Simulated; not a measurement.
Single-point calculation, with input and output: GdMnSi (part 2 of 2)

The same run, continued: GdMnSi (P4/nmm, 24 atoms in the cell); DFT PBEsol, scalar-relativistic, plane waves, PAW, spin-polarised; cutoff 420 eV, 3×3×3 k-mesh, Gaussian smearing of 0.05 eV, collinear spins. The structure derives from an entry of the Crystallography Open Database. It belongs to a series of runs on one base structure; here: the perfect crystal in a cell of 24 atoms.

Geometry of the input (Å; fractional positions):
```
0.0000  7.8061  0.0000
7.8061  0.0000  0.0000
-3.9030  -3.9030  -7.0446
Gd 0.6663  0.9163  0.3327
Gd 0.1663  0.9163  0.3327
Gd 0.6663  0.4163  0.3327
Gd 0.1663  0.4163  0.3327
Gd 0.0837  0.8337  0.6673
Gd 0.5837  0.8337  0.6673
Gd 0.0837  0.3337  0.6673
Gd 0.5837  0.3337  0.6673
Mn 0.5000  0.5000  1.0000
Mn 0.0000  0.5000  1.0000
Mn 0.5000  0.0000  1.0000
Mn 0.0000  0.0000  1.0000
Mn 0.2500  0.2500  1.0000
Mn 0.7500  0.2500  1.0000
Mn 0.2500  0.7500  1.0000
Mn 0.7500  0.7500  1.0000
Si 0.4009  0.1509  0.8019
Si 0.9009  0.1509  0.8019
Si 0.4009  0.6509  0.8019
Si 0.9009  0.6509  0.8019
Si 0.8491  0.0991  0.1981
Si 0.3491  0.0991  0.1981
Si 0.8491  0.5991  0.1981
Si 0.3491  0.5991  0.1981
```

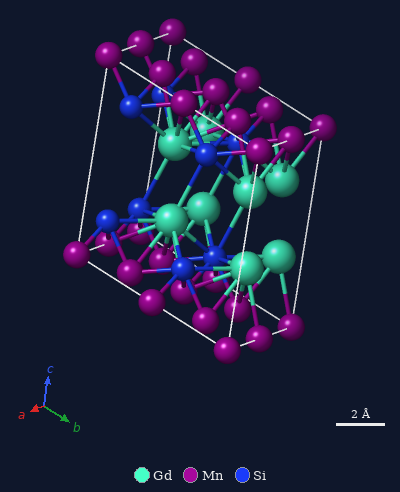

Figure 1. The input geometry (ball-and-stick view of the cell of the calculation, seen slightly off an axis). An atom can appear more than once, as a periodic image.

**What the program printed, continued**
```
  k-point 0 ↑: bands = ["-63.4434", "-63.4286", "-63.4286", "-63.4286", "-63.4286", "-63.4285", "-63.4285", "-63.4139", "-32.4608", "-32.4608", "-32.4413", "-32.4413", "-32.3762", "-32.3762", "-32.3762", "-32.3762", "-32.3727", "-32.3727", "-32.3727", "-32.3727", "-32.3303", "-32.3117", "-32.3117", "-32.3117", "-32.3117", "-32.3109", "-32.3109", "-32.3037", "-32.3037", "-32.2948", "-32.2904", "-32.2904", "-30.4611", "-30.4317", "-30.4317", "-30.4317", "-30.4317", "-30.4240", "-30.4240", "-30.4182",
      "-8.1628", "-8.1628", "-8.1628", "-8.1628", "-8.1550", "-8.1550", "-8.0656", "-7.9308", "-7.9308", "-7.9142", "-7.9142", "-7.8845", "-7.8845", "-7.8300", "-7.8300", "-7.8300", "-7.8300", "-7.8172", "-7.8172", "-7.8172", "-7.8172", "-7.7985", "-7.7748", "-7.7748", "4.4491", "6.2251", "6.3777", "6.3777", "6.3777", "6.3777", "6.5012", "6.5012", "9.4336", "9.5125", "9.5125", "9.5125", "9.5125", "9.7391", "9.7391", "9.8936",
      "9.8985", "9.8985", "9.9056", "9.9056", "9.9056", "9.9056", "9.9152", "9.9217", "9.9217", "9.9295", "9.9313", "9.9313", "9.9313", "9.9313", "9.9381", "9.9381", "9.9381", "9.9381", "9.9433", "9.9433", "9.9459", "9.9459", "9.9479", "9.9479", "9.9742", "9.9744", "9.9751", "9.9751", "9.9762", "9.9762", "9.9762", "9.9762", "9.9780", "9.9780", "9.9816", "9.9816", "9.9816", "9.9816", "9.9826", "9.9826",
      "9.9862", "9.9862", "9.9940", "9.9959", "9.9959", "9.9994", "9.9994", "9.9994", "9.9994", "10.0458", "10.0458", "10.0458", "10.0458", "10.0494", "10.0494", "11.2002", "11.7693", "11.7693", "11.7693", "11.7693", "11.8300", "11.8300", "11.8920", "11.8920", "11.8920", "11.8920", "12.1018", "12.1018", "12.1599", "12.1602", "12.1602", "12.4549", "12.7269", "12.7269", "13.0799", "13.0799", "13.3555", "13.3555", "13.3555", "13.3555",
      "13.4019", "13.4019", "13.5533", "13.5533", "13.5533", "13.5533", "13.6571", "13.8767", "13.9300", "13.9300", "14.3106", "14.5181", "14.5181", "14.5181", "14.5181", "14.7114", "14.7114", "14.7114", "14.7114", "14.7526", "14.7526", "14.7991", "14.7991", "14.8718", "14.8718", "14.8718", "14.8718", "15.1345", "15.1345", "15.7048", "15.7725", "15.7725", "15.7725", "15.7725", "15.9167", "16.1420", "16.4510", "16.5630", "16.5630", "16.7188",
      "16.9584", "16.9584", "17.5158", "17.8199", "17.8199", "18.0388", "18.0388", "18.1854", "18.1854", "18.1854", "18.1854", "18.6379", "18.6379", "18.6379", "18.6379", "19.0612", "19.0612", "19.1923", "19.1923", "19.2592", "19.3778", "19.3778", "19.3778", "19.3778", "19.8282"]
  k-point 1 ↑: bands = ["-63.4434", "-63.4286", "-63.4286", "-63.4286", "-63.4286", "-63.4285", "-63.4285", "-63.4139", "-32.4608", "-32.4608", "-32.4413", "-32.4413", "-32.3762", "-32.3762", "-32.3762", "-32.3762", "-32.3727", "-32.3727", "-32.3727", "-32.3727", "-32.3304", "-32.3117", "-32.3117", "-32.3117", "-32.3117", "-32.3109", "-32.3109", "-32.3037", "-32.3037", "-32.2948", "-32.2904", "-32.2904", "-30.4590", "-30.4317", "-30.4317", "-30.4317", "-30.4317", "-30.4240", "-30.4240", "-30.4202",
      "-8.1581", "-8.1581", "-8.1581", "-8.1581", "-8.1506", "-8.1506", "-8.0534", "-7.9315", "-7.9315", "-7.9189", "-7.9189", "-7.8846", "-7.8846", "-7.8300", "-7.8300", "-7.8300", "-7.8300", "-7.8222", "-7.8222", "-7.8222", "-7.8222", "-7.8129", "-7.7741", "-7.7741", "4.6866", "5.9348", "6.3204", "6.3204", "6.3204", "6.3204", "6.5362", "6.5362", "9.5623", "9.6913", "9.6913", "9.6913", "9.6913", "9.7394", "9.7394", "9.8971",
      "9.8971", "9.8980", "9.8980", "9.8980", "9.8980", "9.9013", "9.9031", "9.9065", "9.9065", "9.9065", "9.9065", "9.9171", "9.9171", "9.9229", "9.9381", "9.9381", "9.9381", "9.9381", "9.9465", "9.9465", "9.9467", "9.9488", "9.9488", "9.9559", "9.9565", "9.9565", "9.9772", "9.9772", "9.9772", "9.9772", "9.9778", "9.9778", "9.9846", "9.9849", "9.9849", "9.9859", "9.9859", "9.9859", "9.9859", "9.9888",
      "9.9888", "9.9917", "9.9917", "9.9960", "9.9960", "9.9979", "9.9979", "9.9979", "9.9979", "10.0154", "10.0154", "10.1504", "10.1504", "10.1504", "10.1504", "10.6343", "11.6230", "11.6230", "11.8017", "11.8017", "11.8017", "11.8017", "11.8491", "11.8491", "11.8848", "11.8848", "11.8848", "11.8848", "12.1960", "12.1960", "12.4680", "12.5017", "13.0171", "13.0171", "13.1555", "13.1555", "13.1640", "13.1640", "13.1640", "13.1640",
      "13.3867", "13.3867", "13.4305", "13.4632", "13.4632", "13.4632", "13.4632", "13.8017", "13.8017", "14.0299", "14.0431", "14.0431", "14.0431", "14.0431", "14.2047", "14.5763", "14.5763", "14.5763", "14.5763", "14.9054", "14.9054", "14.9832", "14.9832", "15.1319", "15.1319", "15.2248", "15.2248", "15.2248", "15.2248", "15.9073", "16.1420", "16.4390", "16.4390", "16.4749", "16.5241", "16.5296", "16.5296", "16.6550", "16.6550", "16.6550",
      "16.6550", "17.1084", "17.3835", "17.3835", "17.3835", "17.3835", "17.7423", "18.1666", "18.1666", "18.4651", "18.4651", "18.4651", "18.4651", "18.4788", "18.4788", "18.7778", "18.7778", "18.7778", "18.7778", "19.2044", "19.2044", "19.5151", "19.5151", "19.5488", "19.9876"]
  k-point 2 ↑: bands = ["-63.4414", "-63.4360", "-63.4286", "-63.4286", "-63.4285", "-63.4285", "-63.4212", "-63.4159", "-32.4491", "-32.4491", "-32.4330", "-32.4322", "-32.4173", "-32.4173", "-32.4096", "-32.4070", "-32.3409", "-32.3382", "-32.3321", "-32.3321", "-32.3278", "-32.3209", "-32.3139", "-32.3130", "-32.3115", "-32.3115", "-32.3111", "-32.3111", "-32.3030", "-32.3015", "-32.3015", "-32.2969", "-30.4557", "-30.4434", "-30.4298", "-30.4298", "-30.4259", "-30.4259", "-30.4240", "-30.4196",
      "-8.1450", "-8.1450", "-8.1356", "-8.1356", "-8.1256", "-8.1017", "-8.0592", "-8.0086", "-7.9399", "-7.9399", "-7.9150", "-7.8892", "-7.8892", "-7.8753", "-7.8540", "-7.8434", "-7.8434", "-7.8220", "-7.8129", "-7.8129", "-7.7961", "-7.7843", "-7.7807", "-7.7792", "4.7944", "5.5999", "6.3065", "6.4120", "6.4120", "6.4691", "6.4691", "6.5390", "9.5797", "9.6199", "9.6199", "9.6671", "9.7453", "9.7453", "9.8042", "9.8826",
      "9.8865", "9.8988", "9.8995", "9.9005", "9.9082", "9.9082", "9.9101", "9.9172", "9.9213", "9.9227", "9.9252", "9.9252", "9.9284", "9.9324", "9.9354", "9.9354", "9.9376", "9.9438", "9.9438", "9.9445", "9.9445", "9.9478", "9.9478", "9.9508", "9.9584", "9.9631", "9.9642", "9.9675", "9.9692", "9.9699", "9.9709", "9.9709", "9.9731", "9.9731", "9.9786", "9.9815", "9.9815", "9.9841", "9.9841", "9.9886",
      "9.9907", "9.9907", "9.9912", "9.9920", "9.9936", "9.9936", "9.9944", "10.0055", "10.0318", "10.0385", "10.1106", "10.1106", "10.1620", "10.1620", "10.6685", "10.9489", "10.9977", "11.5057", "11.6968", "11.6968", "11.6977", "11.6977", "11.7945", "11.8270", "11.9132", "11.9764", "11.9764", "11.9845", "12.1655", "12.1655", "12.2218", "12.6002", "12.8328", "12.8574", "12.8574", "12.9591", "13.0878", "13.0878", "13.1387", "13.2550",
      "13.4119", "13.4119", "13.5109", "13.5109", "13.7195", "13.7489", "13.9379", "13.9400", "13.9400", "14.1463", "14.2001", "14.2001", "14.2026", "14.2051", "14.3644", "14.5680", "14.6910", "14.6910", "14.7755", "14.7800", "14.8265", "14.8265", "15.0592", "15.1189", "15.1711", "15.1711", "15.1726", "15.1726", "15.3484", "15.6868", "15.8275", "15.8479", "15.8989", "16.0522", "16.1887", "16.1887", "16.3292", "16.5683", "16.5683", "16.6596",
      "16.8000", "17.0042", "17.2028", "17.3381", "17.5017", "17.7254", "17.7254", "17.8254", "17.9125", "17.9125", "18.2241", "18.2583", "18.4184", "18.7035", "18.7035", "18.9488", "18.9488", "19.1060", "19.1060", "19.1539", "19.2696", "19.2901", "19.2901", "19.5974", "19.6935"]
  k-point 5 ↓: bands = ["-65.5677", "-65.5634", "-65.5634", "-65.5608", "-65.5540", "-65.5516", "-65.5516", "-65.5473", "-34.5269", "-34.5184", "-34.5133", "-34.5133", "-34.4958", "-34.4798", "-34.4592", "-34.4592", "-34.4464", "-34.4464", "-34.4255", "-34.4245", "-34.4205", "-34.4205", "-34.4176", "-34.4109", "-34.4100", "-34.4074", "-34.4074", "-34.4027", "-34.3919", "-34.3919", "-34.3856", "-34.3794", "-27.3502", "-27.3361", "-27.3361", "-27.3265", "-27.3148", "-27.3148", "-27.3136", "-27.3115",
      "-5.8771", "-5.8771", "-5.8698", "-5.8635", "-5.8485", "-5.8485", "-5.7886", "-5.7358", "-5.7262", "-5.7196", "-5.6684", "-5.6684", "-5.6015", "-5.5950", "-5.5671", "-5.5671", "-5.5550", "-5.5376", "-5.5376", "-5.5094", "-5.4739", "-5.4519", "-5.4519", "-5.4374", "5.0270", "5.8226", "5.8226", "6.0600", "6.5116", "6.5975", "6.5975", "6.6663", "9.8029", "9.9183", "9.9183", "9.9596", "9.9596", "10.0282", "10.0576", "10.4140",
      "10.6434", "10.8879", "10.8879", "10.9513", "10.9513", "11.0418", "11.1792", "11.1825", "11.2917", "11.2917", "11.4443", "11.5533", "11.5533", "11.5766", "11.6014", "11.7541", "11.8431", "11.8431", "11.8466", "11.9261", "12.0080", "12.2825", "12.4968", "12.4968", "12.5533", "12.6247", "12.6247", "12.6439", "12.7912", "12.8662", "12.8662", "12.8666", "12.8666", "12.9376", "12.9703", "12.9703", "13.0206", "13.1200", "13.1556", "13.1942",
      "13.7061", "13.8167", "13.8202", "13.8202", "14.0269", "14.0269", "14.0385", "14.1970", "14.4219", "14.4901", "14.6646", "14.7957", "14.7957", "14.8006", "14.8006", "14.8235", "14.8787", "14.8787", "14.9231", "14.9231", "14.9474", "14.9853", "15.0616", "15.0616", "15.0663", "15.0775", "15.0826", "15.0859", "15.0859", "15.0899", "15.1017", "15.1208", "15.1208", "15.1211", "15.1220", "15.1220", "15.1240", "15.1291", "15.1404", "15.1458",
      "15.1578", "15.1877", "15.1877", "15.1877", "15.1890", "15.1923", "15.1951", "15.1973", "15.1989", "15.1989", "15.2045", "15.2067", "15.2067", "15.2216", "15.2236", "15.2236", "15.2410", "15.2483", "15.2551", "15.2551", "15.2553", "15.2553", "15.2644", "15.2919", "15.3262", "15.3537", "15.3688", "15.3688", "15.3921", "15.4624", "15.4684", "15.5039", "15.5039", "15.7026", "15.9434", "15.9434", "16.0720", "16.0720", "16.1171", "16.6665",
      "17.0859", "17.3621", "18.1387", "18.1387", "18.1496", "18.2333", "18.3972", "18.4939", "18.4939", "18.7316", "18.7316", "18.8809", "18.8809", "18.8940", "19.0147", "19.0381", "19.4154", "19.4154", "19.5122", "19.5706", "19.6663", "19.6663", "19.9048", "19.9799", "19.9799"]
--- Löwdin populations: 24 sites ---
  site symbol       q [e]    m [muB]
     0     Gd     17.9242     7.4021
     1     Gd     17.9242     7.4021
     2     Gd     17.9242     7.4021
     3     Gd     17.9242     7.4021
     4     Gd     17.9242     7.4021
     5     Gd     17.9242     7.4021
     6     Gd     17.9242     7.4021
     7     Gd     17.9242     7.4021
     8     Mn     14.4913    -2.1112
     9     Mn     14.4913    -2.1112
    10     Mn     14.4913    -2.1112
    11     Mn     14.4913    -2.1112
    12     Mn     14.4913    -2.1112
    13     Mn     14.4913    -2.1112
    14     Mn     14.4913    -2.1112
    15     Mn     14.4913    -2.1112
    16     Si      4.3554     0.1115
    17     Si      4.3554     0.1115
    18     Si      4.3554     0.1115
    19     Si      4.3554     0.1115
    20     Si      4.3554     0.1115
    21     Si      4.3554     0.1115
    22     Si      4.3554     0.1115
    23     Si      4.3554     0.1115
  spilling = 0.006191 (of n_electrons = 296.000000)
```

**File populations.tsv**
```
# site	symbol	l	j	q_up	q_dn
# orbitals = lowdin
# n_electrons = 296.000000
# spilling = 0.006191
# projection_atom_Gd: [Kr 4d10] 4f7 5s2 5p6 5d1 6s2
0	Gd	0_5S	-	0.979290	0.981884
0	Gd	0_6S	-	0.287186	0.232953
0	Gd	1_5P	-	2.988127	2.972574
0	Gd	2_5D	-	1.419652	0.969326
0	Gd	3_4F	-	6.988921	0.104290
1	Gd	0_5S	-	0.979290	0.981884
1	Gd	0_6S	-	0.287186	0.232953
1	Gd	1_5P	-	2.988127	2.972574
1	Gd	2_5D	-	1.419652	0.969326
1	Gd	3_4F	-	6.988921	0.104290
2	Gd	0_5S	-	0.979290	0.981884
2	Gd	0_6S	-	0.287186	0.232953
2	Gd	1_5P	-	2.988127	2.972574
2	Gd	2_5D	-	1.419652	0.969326
2	Gd	3_4F	-	6.988921	0.104290
3	Gd	0_5S	-	0.979290	0.981884
3	Gd	0_6S	-	0.287186	0.232953
3	Gd	1_5P	-	2.988127	2.972574
3	Gd	2_5D	-	1.419652	0.969326
3	Gd	3_4F	-	6.988921	0.104290
4	Gd	0_5S	-	0.979290	0.981884
4	Gd	0_6S	-	0.287186	0.232953
4	Gd	1_5P	-	2.988127	2.972574
4	Gd	2_5D	-	1.419652	0.969326
4	Gd	3_4F	-	6.988921	0.104290
5	Gd	0_5S	-	0.979290	0.981884
5	Gd	0_6S	-	0.287186	0.232953
5	Gd	1_5P	-	2.988127	2.972574
5	Gd	2_5D	-	1.419652	0.969326
5	Gd	3_4F	-	6.988921	0.104290
6	Gd	0_5S	-	0.979290	0.981884
6	Gd	0_6S	-	0.287186	0.232953
6	Gd	1_5P	-	2.988127	2.972574
6	Gd	2_5D	-	1.419652	0.969326
6	Gd	3_4F	-	6.988921	0.104290
7	Gd	0_5S	-	0.979290	0.981884
7	Gd	0_6S	-	0.287186	0.232953
7	Gd	1_5P	-	2.988127	2.972574
7	Gd	2_5D	-	1.419652	0.969326
7	Gd	3_4F	-	6.988921	0.104290
8	Mn	0_3S	-	0.998279	0.998104
8	Mn	0_4S	-	0.241405	0.261022
8	Mn	1_3P	-	2.995356	2.995564
8	Mn	2_3D	-	1.955019	4.046578
9	Mn	0_3S	-	0.998279	0.998104
9	Mn	0_4S	-	0.241405	0.261022
9	Mn	1_3P	-	2.995356	2.995564
9	Mn	2_3D	-	1.955019	4.046578
10	Mn	0_3S	-	0.998279	0.998104
10	Mn	0_4S	-	0.241405	0.261022
10	Mn	1_3P	-	2.995356	2.995564
10	Mn	2_3D	-	1.955019	4.046578
11	Mn	0_3S	-	0.998279	0.998104
11	Mn	0_4S	-	0.241405	0.261022
11	Mn	1_3P	-	2.995356	2.995564
11	Mn	2_3D	-	1.955019	4.046578
12	Mn	0_3S	-	0.998279	0.998104
12	Mn	0_4S	-	0.241405	0.261022
12	Mn	1_3P	-	2.995356	2.995564
12	Mn	2_3D	-	1.955019	4.046578
13	Mn	0_3S	-	0.998279	0.998104
13	Mn	0_4S	-	0.241405	0.261022
13	Mn	1_3P	-	2.995356	2.995564
13	Mn	2_3D	-	1.955019	4.046578
14	Mn	0_3S	-	0.998279	0.998104
14	Mn	0_4S	-	0.241405	0.261022
14	Mn	1_3P	-	2.995356	2.995564
14	Mn	2_3D	-	1.955019	4.046578
15	Mn	0_3S	-	0.998279	0.998104
15	Mn	0_4S	-	0.241405	0.261022
15	Mn	1_3P	-	2.995356	2.995564
15	Mn	2_3D	-	1.955019	4.046578
16	Si	0_3S	-	0.632767	0.637966
16	Si	1_3P	-	1.600673	1.483996
17	Si	0_3S	-	0.632767	0.637966
17	Si	1_3P	-	1.600673	1.483996
18	Si	0_3S	-	0.632767	0.637966
18	Si	1_3P	-	1.600673	1.483996
19	Si	0_3S	-	0.632767	0.637966
19	Si	1_3P	-	1.600673	1.483996
20	Si	0_3S	-	0.632767	0.637966
20	Si	1_3P	-	1.600673	1.483996
21	Si	0_3S	-	0.632767	0.637966
21	Si	1_3P	-	1.600673	1.483996
22	Si	0_3S	-	0.632767	0.637966
22	Si	1_3P	-	1.600673	1.483996
23	Si	0_3S	-	0.632767	0.637966
23	Si	1_3P	-	1.600673	1.483996
```

**Summary**

```json
{"quantity": "outcome", "value": "converged"}
{"quantity": "space group (tolerance 0.01 Å)", "value": "P4/nmm (129)"}
{"quantity": "electrons treated", "value": "296"}
{"quantity": "free energy", "value": "−109759.9249 eV"}
{"quantity": "Fermi energy", "value": "14.010 eV"}
{"quantity": "gap on the k-point mesh", "value": "none (metallic)"}
{"quantity": "net moment of the cell", "value": "43.27 μB"}
{"quantity": "integrated absolute moment", "value": "76.62 μB"}
{"quantity": "pressure", "value": "−0.01 GPa"}
{"quantity": "largest force (length of the vector)", "value": "0.046 eV/Å"}
{"quantity": "hardware", "value": "8 threads of AMD EPYC (Zen 3), 32 GiB of memory available, shared host"}
{"quantity": "wall time", "value": "20 s (CPU time 2.4 min)"}
{"quantity": "peak memory", "value": "3.5 GiB"}
```

**Remarks**

The electronic state found may not be the lowest one.
